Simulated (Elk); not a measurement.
## Run report: NbIr, density-of-states calculation (part 1 of 2)

The run: density-of-states calculation of NbIr (8 atoms in the cell). Method and program: DFT, PBE, all-electron APW+lo, core hole, Dirac cores, scalar-relativistic bands, no spin polarisation (Elk 11.2.3 (patched build)).

The structure derives from an entry of the Crystallography Open Database. It belongs to a series of runs on one base structure; here: hole of 0.75 electron in 2p3/2 of atom 1 (Nb).

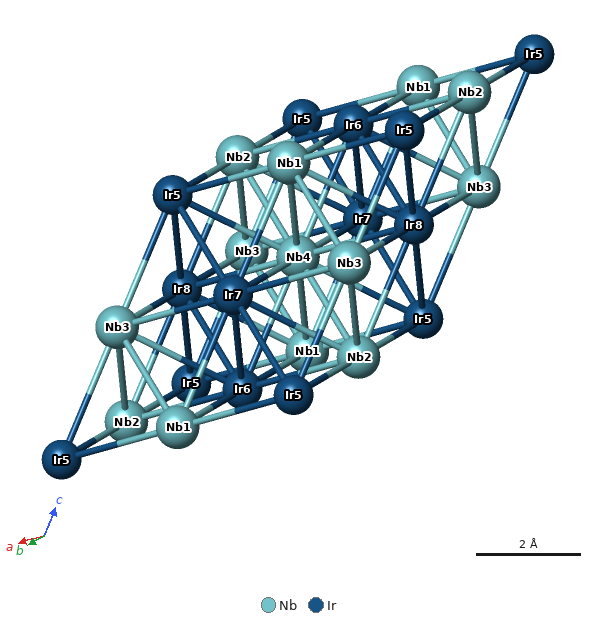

Figure 1. The structure (ball-and-stick view of the cell of the calculation, seen at an oblique angle; atoms are numbered from 1 in the order of the input).

## The input (elk.in)
```
tasks
  0
  10

xctype
  20

rgkmax
  7.0

gmaxvr
  12.0

lmaxapw
  8

lmaxo
  6

lmaxi
  3

nrmtscf
  1.5

nempty
  10

epspot
  1e-06

epsengy
  1e-05

maxscl
  120

lradstp
  4

swidth
  0.003

sppath
  './'

avec
  -5.38637601218 5.38637601218 7.29623256718
  5.38637601218 -5.38637601218 7.29623256718
  5.38637601218 5.38637601218 -7.29623256718

atoms
  3
  'Nb_h1.in'
  1
  0.500000000000 0.000000000000 0.000000000000   0.000 0.000 0.000
  'Nb.in'
  3
  0.000000000000 0.500000000000 0.000000000000   0.000 0.000 0.000
  0.000000000000 0.000000000000 0.500000000000   0.000 0.000 0.000
  0.500000000000 0.500000000000 0.500000000000   0.000 0.000 0.000
  'Ir.in'
  4
  0.000000000000 0.000000000000 0.000000000000   0.000 0.000 0.000
  0.500000000000 0.500000000000 0.000000000000   0.000 0.000 0.000
  0.500000000000 0.000000000000 0.500000000000   0.000 0.000 0.000
  0.000000000000 0.500000000000 0.500000000000   0.000 0.000 0.000

ngridk
  6 6 6

wplot
  150 100 1
  -0.45 0.75
```

## Species file Nb.in
```
 'Nb'                                       : spsymb
 'niobium'                                  : spname
  -41.0000                                  : spzn
   169357.9704                              : spmass
  0.312348E-06    2.3700    48.5558    600    : rminsp, rmt, rmaxsp, nrmt
  15                                        : nstsp
   1   0   1   2.00000  T                   : nsp, lsp, ksp, occsp, spcore
   2   0   1   2.00000  T
   2   1   1   2.00000  T
   2   1   2   4.00000  T
   3   0   1   2.00000  T
   3   1   1   2.00000  T
   3   1   2   4.00000  T
   3   2   2   4.00000  T
   3   2   3   6.00000  T
   4   0   1   2.00000  F
   4   1   1   2.00000  F
   4   1   2   4.00000  F
   4   2   2   3.00000  F
   4   2   3   1.00000  F
   5   0   1   1.00000  F
   1                                        : apword
    0.1500   0  F                           : apwe0, apwdm, apwve
   0                                        : nlx
   6                                        : nlorb
   0   2                                    : lorbl, lorbord
    0.1500   0  F                           : lorbe0, lorbdm, lorbve
    0.1500   1  F
   1   2                                    : lorbl, lorbord
    0.1500   0  F                           : lorbe0, lorbdm, lorbve
    0.1500   1  F
   2   2                                    : lorbl, lorbord
    0.1500   0  F                           : lorbe0, lorbdm, lorbve
    0.1500   1  F
   0   2                                    : lorbl, lorbord
    0.1500   0  F                           : lorbe0, lorbdm, lorbve
   -2.1446   0  T
   1   2                                    : lorbl, lorbord
    0.1500   0  F                           : lorbe0, lorbdm, lorbve
   -1.2440   0  T
   2   2                                    : lorbl, lorbord
    0.1500   0  F                           : lorbe0, lorbdm, lorbve
   -0.1141   0  T
```

## Species file Ir.in
```
 'Ir'                                       : spsymb
 'iridium'                                  : spname
  -77.0000                                  : spzn
   350390.1562                              : spmass
  0.227921E-06    2.5500    45.0507    700    : rminsp, rmt, rmaxsp, nrmt
  22                                        : nstsp
   1   0   1   2.00000  T                   : nsp, lsp, ksp, occsp, spcore
   2   0   1   2.00000  T
   2   1   1   2.00000  T
   2   1   2   4.00000  T
   3   0   1   2.00000  T
   3   1   1   2.00000  T
   3   1   2   4.00000  T
   3   2   2   4.00000  T
   3   2   3   6.00000  T
   4   0   1   2.00000  T
   4   1   1   2.00000  T
   4   1   2   4.00000  T
   4   2   2   4.00000  T
   4   2   3   6.00000  T
   4   3   3   6.00000  F
   4   3   4   8.00000  F
   5   0   1   2.00000  T
   5   1   1   2.00000  F
   5   1   2   4.00000  F
   5   2   2   4.00000  F
   5   2   3   3.00000  F
   6   0   1   2.00000  F
   1                                        : apword
    0.1500   0  F                           : apwe0, apwdm, apwve
   0                                        : nlx
   7                                        : nlorb
   0   2                                    : lorbl, lorbord
    0.1500   0  F                           : lorbe0, lorbdm, lorbve
    0.1500   1  F
   1   2                                    : lorbl, lorbord
    0.1500   0  F                           : lorbe0, lorbdm, lorbve
    0.1500   1  F
   2   2                                    : lorbl, lorbord
    0.1500   0  F                           : lorbe0, lorbdm, lorbve
    0.1500   1  F
   3   2                                    : lorbl, lorbord
    0.1500   0  F                           : lorbe0, lorbdm, lorbve
    0.1500   1  F
   3   2                                    : lorbl, lorbord
    0.1500   0  F                           : lorbe0, lorbdm, lorbve
   -2.2294   0  T
   1   2                                    : lorbl, lorbord
    0.1500   0  F                           : lorbe0, lorbdm, lorbve
   -1.8716   0  T
   2   2                                    : lorbl, lorbord
    0.1500   0  F                           : lorbe0, lorbdm, lorbve
   -0.2478   0  T
```

Launch command:
```bash
OMP_NUM_THREADS=2 elk
```

## Standard output
```
┌─────────────────────────────────┐
│ Elk code version 11.2.3 started │
└─────────────────────────────────┘

Info(readinput): the functional depends on the density's gradient
 twice the muffin-tin radial points are taken where nrmtscf is not given

┌──────────────────┐
│ Current task : 0 │
└──────────────────┘

Info(findsymcrys): atomic basis shift (lattice) :
  0.5000000000       0.000000000       0.000000000
See GEOMETRY.OUT for new atomic positions

Warning(gndstate): core states of species 3 leak from the muffin-tin :   0.8806454229E-03

┌───────────────────┐
│ Current task : 10 │
└───────────────────┘

Info(writedos):
 Total density of states written to TDOS.OUT

 Partial density of states written to PDOS_Sss_Aaaaa.OUT
 for all species and atoms

 Spin-quantisation axis :    0.000000000       0.000000000       1.000000000

 Eigenvalues of a random matrix symmetrised with the site
 symmetries in the Yₗₘ basis written to ELMIREP.OUT for all
 species and atoms. Degenerate eigenvalues correspond to
 irreducible representations of each site symmetry group

 Interstitial density of states written to IDOS.OUT

 Fermi energy is at zero in plots

 DOS units are states/Hartree/unit cell

┌──────────────────┐
│ Elk code stopped │
└──────────────────┘
```

## INFO.OUT (set-up, first and last loops)
```
┌─────────────────────────┐
│ Elk code version 11.2.3 │
└─────────────────────────┘

All units are atomic (Hartree, Bohr, etc.)

┌─────────────────────────────────────────────────┐
│ Ground-state run starting from atomic densities │
└─────────────────────────────────────────────────┘

Lattice vectors :
  -5.386376012       5.386376012       7.296232567
   5.386376012      -5.386376012       7.296232567
   5.386376012       5.386376012      -7.296232567

Reciprocal lattice vectors :
 -0.8233774785E-17  0.5832479289      0.4305773733
  0.5832479289     -0.8233774785E-17  0.4305773733
  0.5832479289      0.5832479289     -0.8711429510E-17

Unit cell volume      :    846.7437403
Brillouin zone volume :   0.2929460256

Muffin-tin inner radius fraction :   0.1000000000E-01

Nuclei treated as point charges

Species : 1 (Nb_h1)
 parameters loaded from : Nb_h1.in
 name : niobium
 nuclear charge    :   -41.00000000
 electronic charge :    41.00000000
 atomic mass :    169357.9704
 muffin-tin radius :    2.370000000
 number of radial points in muffin-tin :    897
 inner part over the whole radius :   0.9637016598E-02
 number on inner part of muffin-tin    :    641
 approximate nuclear radius :   0.8268951942E-04
 number of mesh points to nuclear radius :    331
 atomic positions (lattice), magnetic fields (Cartesian) :
  1 :   0.00000000  0.00000000  0.00000000    0.00000000  0.00000000  0.00000000

Species : 2 (Nb)
 parameters loaded from : Nb.in
 name : niobium
 nuclear charge    :   -41.00000000
 electronic charge :    41.00000000
 atomic mass :    169357.9704
 muffin-tin radius :    2.370000000
 number of radial points in muffin-tin :    897
 inner part over the whole radius :   0.9637016598E-02
 number on inner part of muffin-tin    :    641
 approximate nuclear radius :   0.8268951942E-04
 number of mesh points to nuclear radius :    331
 atomic positions (lattice), magnetic fields (Cartesian) :
  1 :   0.50000000  0.50000000  0.00000000    0.00000000  0.00000000  0.00000000
  2 :   0.50000000  0.00000000  0.50000000    0.00000000  0.00000000  0.00000000
  3 :   0.00000000  0.50000000  0.50000000    0.00000000  0.00000000  0.00000000

Species : 3 (Ir)
 parameters loaded from : Ir.in
 name : iridium
 nuclear charge    :   -77.00000000
 electronic charge :    77.00000000
 atomic mass :    350390.1562
 muffin-tin radius :    2.550000000
 number of radial points in muffin-tin :   1049
 inner part over the whole radius :   0.9704431156E-02
 number on inner part of muffin-tin    :    757
 approximate nuclear radius :   0.1024342351E-03
 number of mesh points to nuclear radius :    411
 atomic positions (lattice), magnetic fields (Cartesian) :
  1 :   0.50000000  0.00000000  0.00000000    0.00000000  0.00000000  0.00000000
  2 :   0.00000000  0.50000000  0.00000000    0.00000000  0.00000000  0.00000000
  3 :   0.00000000  0.00000000  0.50000000    0.00000000  0.00000000  0.00000000
  4 :   0.50000000  0.50000000  0.50000000    0.00000000  0.00000000  0.00000000

Total number of atoms per unit cell :    8
Total muffin-tin volume :    500.8691936
 ratio of muffin-tin to unit cell volume :   0.5915239402

Spin treatment :
 spin-unpolarised

Number of Bravais lattice symmetries :   16
Number of crystal symmetries         :   16
Crystal has inversion symmetry
Real symmetric eigensolver will be used

k-point grid :      6     6     6
k-point offset :    0.000000000       0.000000000       0.000000000
k-point set is reduced with full crystal symmetry group
Total number of k-points :       30

Muffin-tin radius times maximum |G+k| :    7.000000000
 using average radius
Maximum |G+k| for APW functions       :    2.845528455
Maximum (1/2)|G+k|²                   :    4.048516095
Maximum |G| for potential and density :    12.00000000
Constant for pseudocharge density :    8
 order of it for each species :   15  15  15
 order of it for pair densities of each species (exact exchange by exxq0 0: 15) :    9   9  10
Radial integration step length :    4

G-vector grid sizes :     42    42    42
Number of G-vectors :    24675

Maximum angular momentum used for
 APW functions            :    8
 outer part of muffin-tin :    6
 inner part of muffin-tin :    3

Total nuclear charge    :   -472.0000000
Total core charge       :    303.2500000
Total valence charge    :    168.7500000
Total excess charge     :    0.000000000
Total electronic charge :    472.0000000

Effective Wigner radius, rₛ :   0.7537728008

Number of empty states         :     80
Total number of valence states :    165
Total number of core states    :    304

Third-order local-orbitals added for an l without core states : T
Total number of local-orbitals :    224

Exchange-correlation functional :     20     0     0
 Perdew-Burke-Ernzerhof, Phys. Rev. Lett. 77, 3865 (1996)
 gradient requirement :    1
 generalised gradient approximation (GGA)

Smearing type :    3
 Fermi-Dirac
Smearing width :   0.3000000000E-02
Effective electronic temperature (K) :    947.3250744

Mixing type :    3
 Broyden mixing, J. Phys. A: Math. Gen. 17, L317 (1984)

Kohn-Sham potential initialised from atomic data

┌──────────────────────────────┐
│ Self-consistent loop started │
└──────────────────────────────┘

┌─────────────────┐
│ Loop number : 1 │
└─────────────────┘

Energies :
 Fermi                       :     0.31211116609680
 sum of occupied eigenvalues :     -52902.230996921
 electron kinetic            :      97147.144836185
 core electron kinetic       :      93767.685622556
 Coulomb                     :     -181930.77336430
 Coulomb potential           :     -147558.81126564
 nuclear-nuclear             :     -8903.8775351024
 electron-nuclear            :     -198719.65381240
 Hartree                     :      25692.757983203
 Madelung                    :     -108151.36773148
 xc potential                :     -2490.5645674672
 exchange                    :     -1841.7540904080
 correlation                 :     -27.513673576304
 electron entropic           :    -0.42322322260545E-02
 total energy                :     -86652.900524331

Charges :
 core                        :    303.2500000
 valence                     :    168.7500000
 interstitial                :    15.15383240
 muffin-tins (core leakage)
  species : 1 (Nb_h1)
   atom 1                    :    37.89926870     (  0.1428859079E-05)
  species : 2 (Nb)
   atom 1                    :    38.08035275     (  0.4595468884E-05)
   atom 2                    :    38.06358688     (  0.4591652225E-05)
   atom 3                    :    38.06358688     (  0.4591652225E-05)
  species : 3 (Ir)
   atom 1                    :    76.18484310     (  0.9449783486E-03)
   atom 2                    :    76.18484310     (  0.9449783486E-03)
   atom 3                    :    76.18484310     (  0.9449783486E-03)
   atom 4                    :    76.18484310     (  0.9449783486E-03)
 total in muffin-tins        :    456.8461676
 total calculated charge     :    471.9941828
 total charge                :    472.0000000
 error                       :   0.5817182083E-02

┌─────────────────┐
│ Loop number : 2 │
└─────────────────┘
```

Time and hardware: the Elk run behind this (8 atoms in its input) took 2 min of wall time on 2 threads of Arm Neoverse V2. The host was shared with other jobs, which can slow a run.
